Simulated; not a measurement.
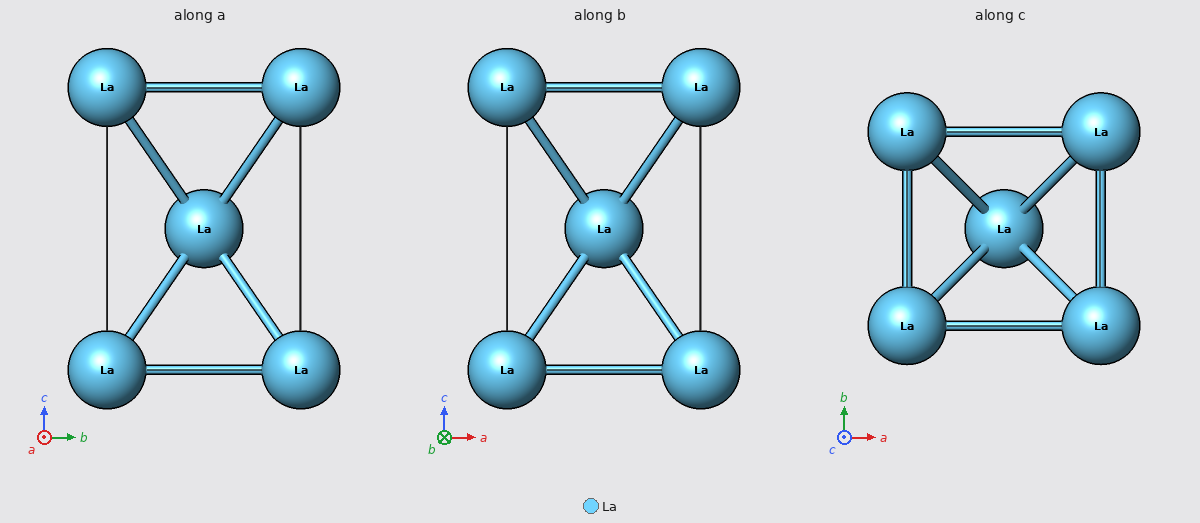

Drawn in the ball-and-stick manner and seen along the a axis, along the b axis and along the c axis. The wireframe shows the conventional unit cell.

Lattice parameters: a = 3.71 Å, b = 3.71 Å, c = 5.40 Å, α = 90.00°, β = 90.00°, γ = 90.00°.

Pairs joined by sticks: La–La up to 4.15 Å (cut-off distances).

The composition is La.

Q: What lattice type does the structure have?

A: Body-centred tetragonal.

Q: What space-group symmetry does the structure have?

A: I4/mmm (No. 139), with La on 2a.

Q: How do the bonded atoms link up through the crystal?

A: The bonds build a three-dimensional framework.

The initial geometry was a structure as deposited in the Crystallography Open Database. The cell was then strained or its atoms displaced on purpose. It was the input of a calculation with the program.

Time and hardware: the run behind this took 12 s of wall time on one thread (processor not recorded). Command: `dft run input.yaml --threads 1 --pin off --max-ram 2048MiB --backend cpu --events-out ev --progress --plain --runs-dir out`. The program was a development build.
